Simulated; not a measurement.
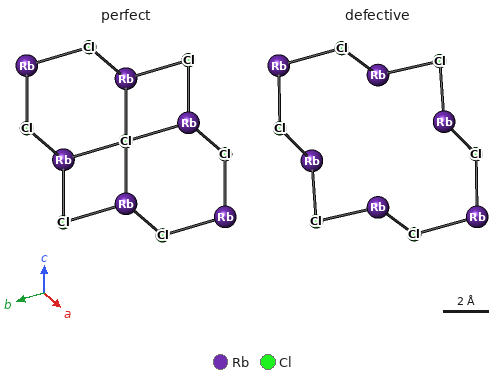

Left: perfect RbCl. Right: the same region with one point defect, after relaxing the atoms in a supercell of 32 sites. Style: ball-and-stick. Shown: the atoms within 6.0 Å of one point, in a slice 3.4 Å thick across the line of sight, from a free direction.

Method: DFT PBEsol, scalar-relativistic, plane waves, PAW. Settings: plane-wave cutoff 420 eV; k-point mesh 2 × 2 × 2; occupations gaussian; smearing width 0.01 eV; mesh shifted by (0.5, 0.5, 0.5); no spin polarisation. The cell is small and the k-mesh coarse, so the numbers are rough. A uniform background neutralises the charged cell. The axes drawn are those of the host's conventional cell.

What kind of defect was made?

Answer. A chlorine atom is taken out (a vacancy).

The charge state of the cell is +1.

What does the relaxation do around it?

Answer. Around the empty Cl site the host had 6 Rb at 3.27 Å; after relaxation the nearest atoms are 6 Rb at 3.46 Å. Of the host's atoms, a rubidium atom moves furthest from its site, by 0.19 Å.

Wall times, where recorded: PBEsol single point (32 atoms), 7.5 s; PBEsol relaxation (31 atoms), 19 s. They ran on 4 threads of Intel Xeon 6975P-C (Granite Rapids). This isn't a like-for-like benchmark. The machines were shared with other jobs. The program was a development build.
